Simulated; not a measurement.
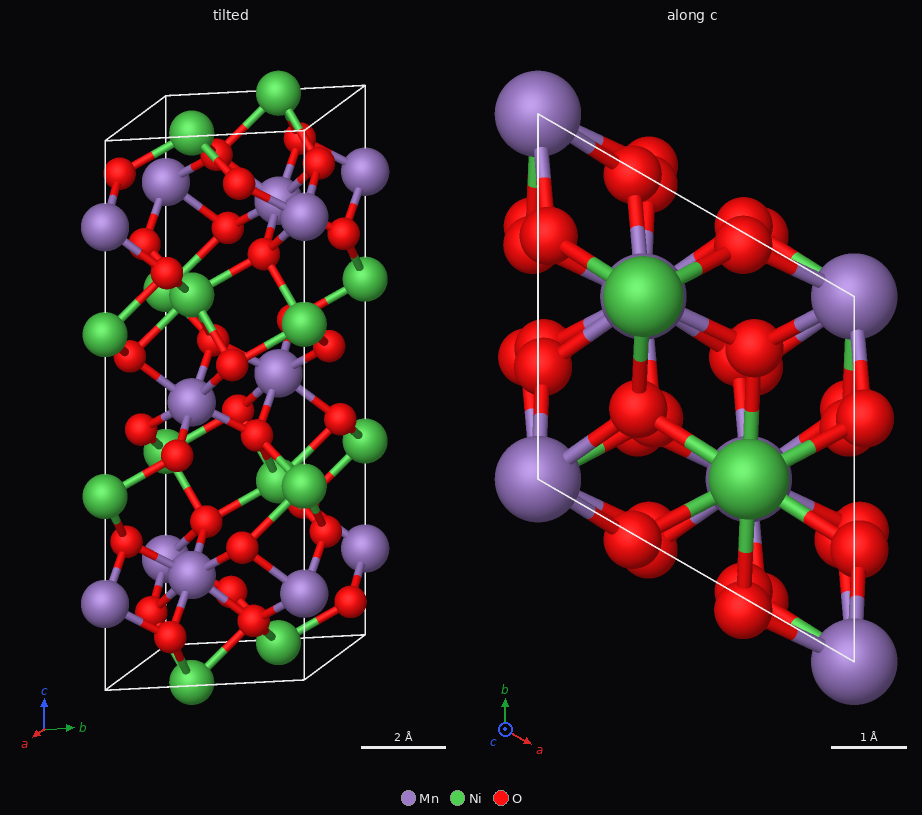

Figure: ball-and-stick view slightly off an axis and along the c axis. The outline marks the conventional unit cell. Cell: a = 4.91 Å, b = 4.91 Å, c = 13.58 Å, α = 90.00°, β = 90.00°, γ = 120.00°.

The model was built from a structure listed in the Materials Project. Earlier steps of the study may have refined or changed the cell and positions. A calculation with the program used it as input.

> Describe the crystal.

Formula: MnNiO$_{3}$. It is rhombohedral (trigonal R), space group R-3 (No. 148). Content of the cell: 6 Mn, 6 Ni, 18 O (Z = 6). Mn bonds to six O in a distorted octahedral arrangement at about 1.9 Å. Around each Ni lie six O in a distorted octahedral arrangement at about 2.0 to 2.1 Å. O is linked to two Mn and two Ni (about 1.9 Å to Mn, 2.0 to 2.1 Å to Ni). Some metal-metal contacts may not be counted. The bonds build a three-dimensional framework.

Calculation details: unnamed code, DFT PBE, scalar-relativistic, plane waves, PAW; wavefunction cutoff 420 eV, k-points about 0.26 Å⁻¹ apart, Gaussian smearing of 0.01 eV, collinear spins.

> Which atoms carry magnetic moments in this run, and how do they order?

The state reached is ferrimagnetic. Sizes: Mn 2.3 μB and Ni 1.4 μB; net moment 2.0 μB in the run's cell of 10 atoms.

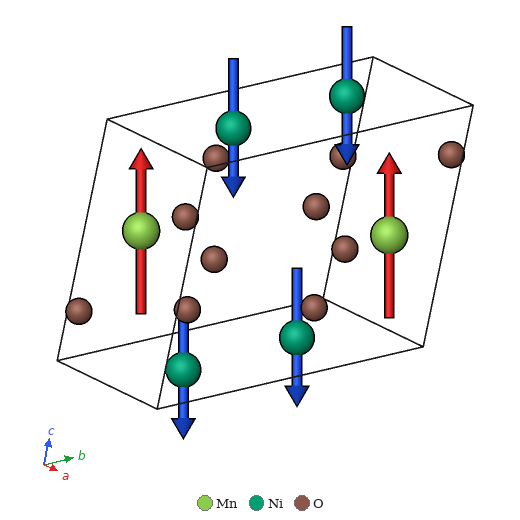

Site moments above 0.25 μB as arrows, small induced ones on non-metal atoms left out (red along the largest or up, blue against, purple across). The run's cell of 10 atoms is drawn in a reduced setting, so axes and origin can differ from the first picture.

> How large a gap does the method give, if there is one?

A semiconductor at this level, with a gap of 0.93 eV on the k-mesh.

> Does the calculation find this structure at rest?

No. The largest force is 0.58 eV/Å, on Mn. The pressure is 0.4 GPa. The stress isn't hydrostatic: its largest component is 1.7 GPa in size.

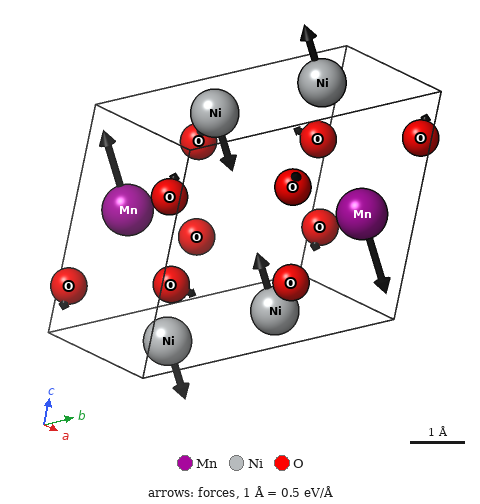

The forces as arrows. The run's cell of 10 atoms is drawn in a reduced setting, so axes and origin can differ from the first picture.

Time and hardware: the PBE single point behind this (10 atoms in its input) needed 26 s on 2 threads of Arm Neoverse V2, with a peak memory of 0.69 GiB. The command was `dft run input.yaml --threads 2 --pin off --max-ram 5120MiB --backend cpu --events-out ev --progress --plain --runs-dir out`. The host was shared, and the program was a development build.
